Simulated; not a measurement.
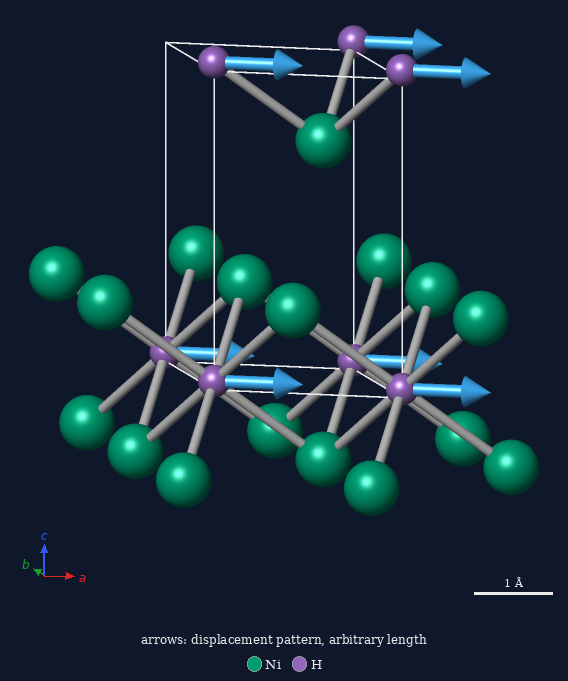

Normal modes of solid Ni₂H at 1.02 times its rest volume, at the zone centre. The optical levels lie at 137 (×2), 292, 751 (×2), 765 cm⁻¹. One mode is drawn. The blue arrows are the displacements of the atoms (eigenvector over the root of the mass), of arbitrary overall length and sign. The picture is a ball-and-stick view of the cell of the calculation, seen slightly off an axis.

These are results of DFT LDA, scalar-relativistic, plane waves, PAW, not measurements. (plane-wave cutoff 420 eV; k-point mesh 18 × 18 × 10; occupations fermi dirac; smearing width 0.15 eV; no spin polarisation)

The frequencies depend somewhat on the k-mesh and the smearing.

**Which of these frequencies is the drawn mode's?**

The level at 751 cm⁻¹. This is the E_u mode (doubly degenerate; one member of the set is drawn), optical level 3 of 4, counted from below, infrared-active by symmetry. The Ni atoms hardly move; the H sublattice moves as a whole against them, along a; the kinetic energy is shared as H 99 %, Ni 1 %. In this calculation the crystal has no gap, so free carriers would screen its infrared response.

Limits of the set-up: an element that often carries a moment was run without spin polarisation.

Run time: a run of the LDA phonon calculation behind this took 5 min of wall time on one thread of Arm Neoverse V2, with a peak memory of 1.6 GiB. The command was `dft run input.yaml --threads 1 --pin off --max-ram 3072MiB --backend cpu --events-out ev --progress --plain --runs-dir out`. The host was shared, and the program was a development build.
